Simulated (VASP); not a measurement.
# A series of single points on TiH

System: TiH (P4₂/mmc, 4 atoms in the cell).
Method: Kohn-Sham DFT of a periodic cell, PBE, VASP PAW PBE potentials, recommended, no spin polarisation (VASP 6.6.1).

The 7 runs differ only in the geometry, by an even scaling of the cell at fixed fractional positions. The structure derives from a Materials Project entry.

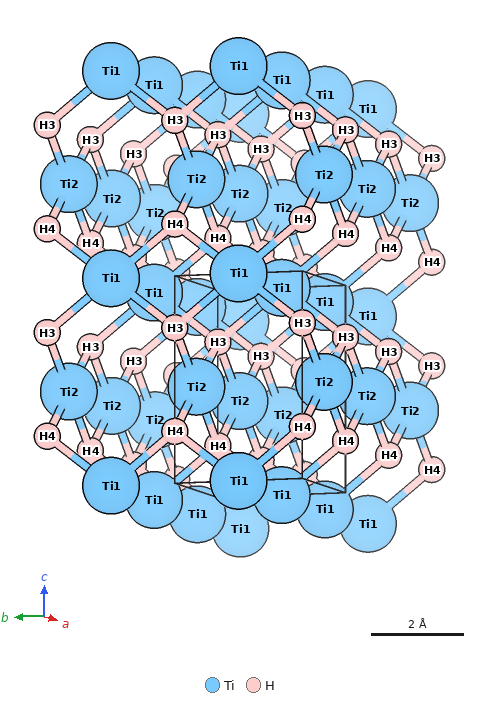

Figure 1. The structure of run 4 (ball-and-stick view of the cell of the calculation, repeated 3 × 2 × 2, seen at an oblique angle; atoms are numbered from 1 in the order of the input).

### INCAR of run 4
```
ALGO = Normal ; EDIFF = 1E-7
ENCUT = 520 ; GGA = PE
ISIF = 2 ; ISMEAR = -1
LASPH = True ; LCHARG = False
LREAL = False ; LWAVE = False
NBANDS = 21 ; NELM = 60
PREC = Accurate ; SIGMA = 0.05
```

### KPOINTS of run 4
```
k-points
0
Gamma
  9 9 6
```

### POSCAR of run 4
```
TiH
1.0
    2.9474928546      0.0000000000      0.0000000000
    0.0000000000      2.9474928546      0.0000000000
    0.0000000000      0.0000000000      4.5681404800
Ti H
2 2
Direct
    0.0000000000      0.5000000000      0.0000000000
    0.5000000000      0.0000000000      0.5000000000
    0.0000000000      0.0000000000      0.7500000000
    0.0000000000      0.0000000000      0.2500000000
```

Command:
```bash
cat potpaw_PBE.64/Ti_sv/POTCAR potpaw_PBE.64/H/POTCAR > POTCAR
mpirun -np 1 vasp_std > vasp.out
```

Run 5 has the same physical settings and fractional positions; its lattice vectors (Å) are:
```
   2.967013    0.000000    0.000000
   0.000000    2.967013    0.000000
   0.000000    0.000000    4.598394
```

### Results, with one run withheld

| run | volume per atom (Å³) | free energy per atom, from the lowest run given (meV) | pressure (GPa) |
| --- | --- | --- | --- |
| 1 | 9.326 | 20.59 | 10.18 |
| 2 | 9.525 | 9.89 | 6.83 |
| 3 | 9.723 | 3.14 | 3.78 |
| 4 | 9.922 | 0.00 | 1.02 |
| 5 | 10.120 | ? | ? |
| 6 | 10.319 | 3.21 | −3.76 |
| 7 | 10.517 | 8.98 | −5.83 |

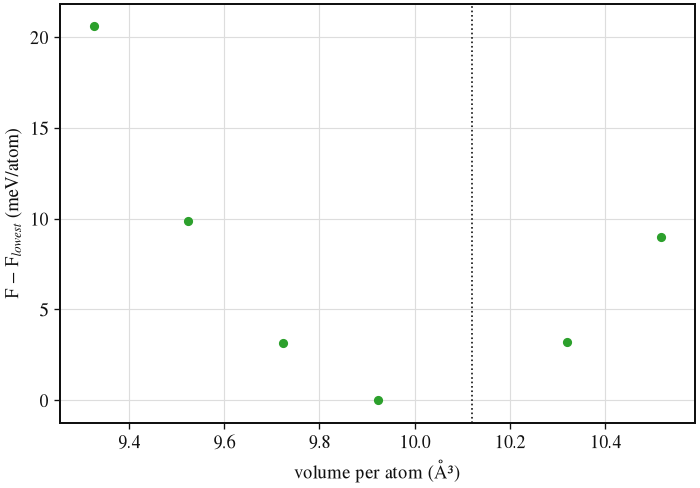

Figure 2. Free energy per atom of the runs given; the dotted line marks run 5.

Fit the runs given and predict run 5.

A cubic polynomial in V^(−2/3) (the Birch–Murnaghan form), fitted to the 6 runs given, misses them by at most 0.01 meV per atom. With x = V^(−2/3) − 0.21727 Å⁻², it reads F = 0.44436 + 774.81 x + 1.9236e+05 x² − 1.0319e+05 x³ (meV per atom). At run 5 it gives 0.11 meV per atom, and the run itself gives 0.12. The slope of the fit gives a pressure −dF/dV of −1.33 GPa there, and the run prints −1.49 GPa. The two needn't agree exactly: the fit is approximate, and the printed stress carries an error of its own. The fit has its minimum at 10.013 Å³ per atom, where V d²F/dV² gives 127 GPa. Cell shape and fractional positions are held, so this is the stiffness under even scaling; the relaxed bulk modulus wasn't computed.

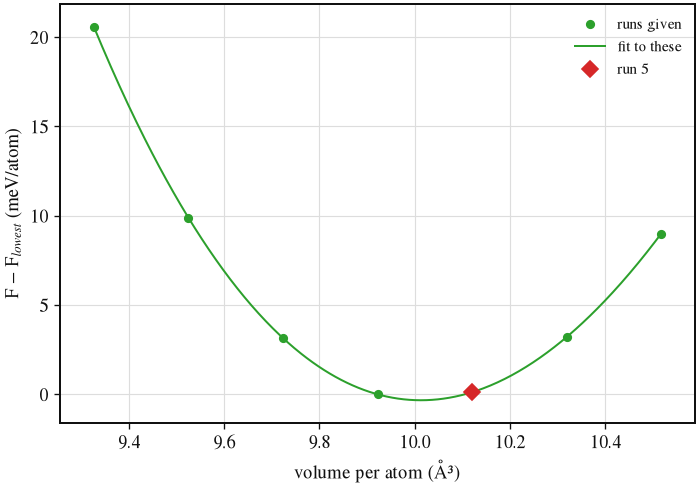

Figure 3. The fit and the withheld run.

### OSZICAR and lines of OUTCAR (run 5)
```
N       E                     dE             d eps       ncg     rms          rms(c)
DAV:   1     0.281396542396E+03    0.28140E+03   -0.13703E+04  2520   0.149E+03
DAV:   2     0.323863608291E+01   -0.27816E+03   -0.27212E+03  2590   0.435E+02
DAV:   3    -0.263920664198E+02   -0.29631E+02   -0.29340E+02  4684   0.121E+02
DAV:   4    -0.279490877553E+02   -0.15570E+01   -0.15536E+01  3061   0.267E+01
DAV:   5    -0.280210435858E+02   -0.71956E-01   -0.71951E-01  3822   0.430E+00    0.160E+01
DAV:   6    -0.240271213270E+02    0.39939E+01   -0.12098E+01  2926   0.348E+01    0.339E+00
DAV:   7    -0.239219823147E+02    0.10514E+00   -0.13903E+00  3855   0.657E+00    0.203E+00
DAV:   8    -0.239186913565E+02    0.32910E-02   -0.12769E-01  3062   0.384E+00    0.815E-01
DAV:   9    -0.239211533440E+02   -0.24620E-02   -0.31611E-02  3415   0.134E+00    0.248E-01
DAV:  10    -0.239210500858E+02    0.10326E-03   -0.35526E-03  3250   0.566E-01    0.767E-02
DAV:  11    -0.239211372094E+02   -0.87124E-04   -0.23048E-04  3200   0.143E-01    0.267E-02
DAV:  12    -0.239211201098E+02    0.17100E-04   -0.30782E-05  3436   0.415E-02    0.822E-03
DAV:  13    -0.239211186090E+02    0.15008E-05   -0.23182E-06  3463   0.129E-02    0.150E-03
DAV:  14    -0.239211180857E+02    0.52323E-06   -0.20351E-07  2136   0.546E-03    0.130E-03
DAV:  15    -0.239211181336E+02   -0.47812E-07   -0.25544E-08  1650   0.166E-03
   1 F= -.23921118E+02 E0= -.23910155E+02  d E =-.219273E-01
[... from OUTCAR:]
  free energy    TOTEN  =       -23.92111813 eV
  energy without entropy =      -23.89919087  energy(sigma->0) =      -23.91015450
 E-fermi :   7.3753     XC(G=0): -11.3499     alpha+bet :-15.2431
  free  energy   TOTEN  =       -23.9211181336 eV
  energy  without entropy=      -23.8991908715  energy(sigma->0) =      -23.91015450
```

Wall time of the runs with 4 atoms in the input: PBE equation of state (6 runs), 22 to 31 s each; PBE single point, 30 s. They ran on one MPI rank of Intel Xeon 6975P-C (Granite Rapids). The times give a sense of scale, and aren't a controlled comparison. The hosts were shared with other jobs.
